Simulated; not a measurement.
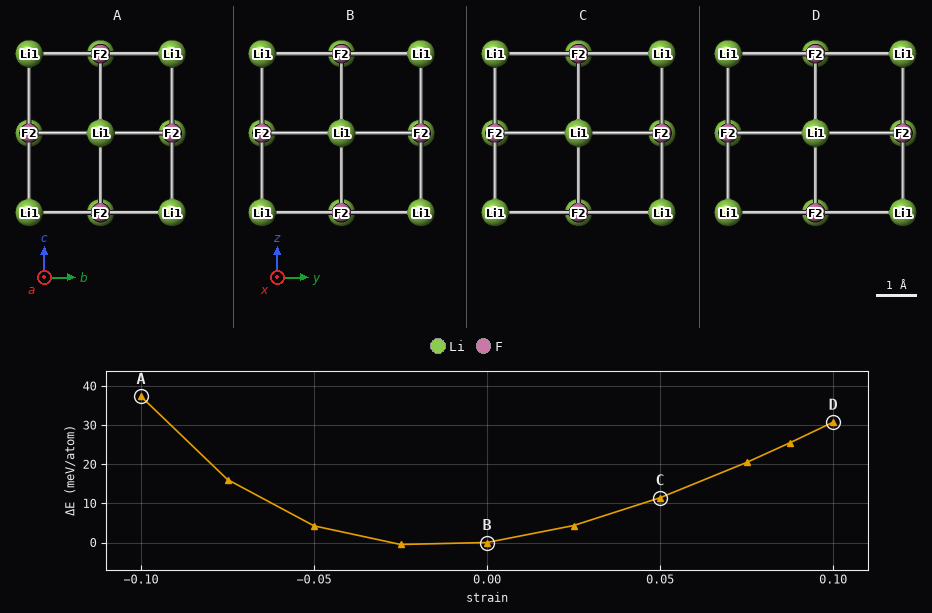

Crystalline LiF (Fm-3m): the cell is strained along y alone, with the atoms kept at their fractional coordinates. x, y and z are the Cartesian axes of the input. The lettered frames are marked on the plot. Style: ball-and-stick. Shown: the conventional cell (4 times the calculation's cell), along the a axis. Lengths and directions refer to the drawn axes.

The calculation used an electronic-structure code, DFT r2SCAN, scalar-relativistic, plane waves, PAW. Settings: plane-wave cutoff 500 eV; k-point mesh 10 × 10 × 10; occupations gaussian; smearing width 0.05 eV; no spin polarisation. Energies (free energies at the smearing named) are counted from the cell as listed in its source, which wasn't relaxed.

**Describe the profile.**

The lowest computed point lies at the strain −0.025 (−0.5 meV/atom). At the ends of the scan the energy is 37.3 meV/atom (−0.10) and 30.7 meV/atom (0.10). The unrelaxed reference is under a pressure of −2.1 GPa, which tilts the curve. The distortion takes the space group from Fm-3m to I4/mmm. At the strain −0.10 the cell of the drawing goes b 4.028 → 3.625 Å.

Cost: 10 of the runs behind this (r2SCAN single point; inputs of 2 atoms) took 1.4 to 2.5 s of wall time each (median 2.2 s), on one thread of Arm Neoverse V2. Launch command: `dft run input.yaml --threads 1 --pin off --max-ram 2560MiB --backend cpu --events-out ev --progress --plain --runs-dir out`. The hosts were shared with other jobs. The program was a development build.
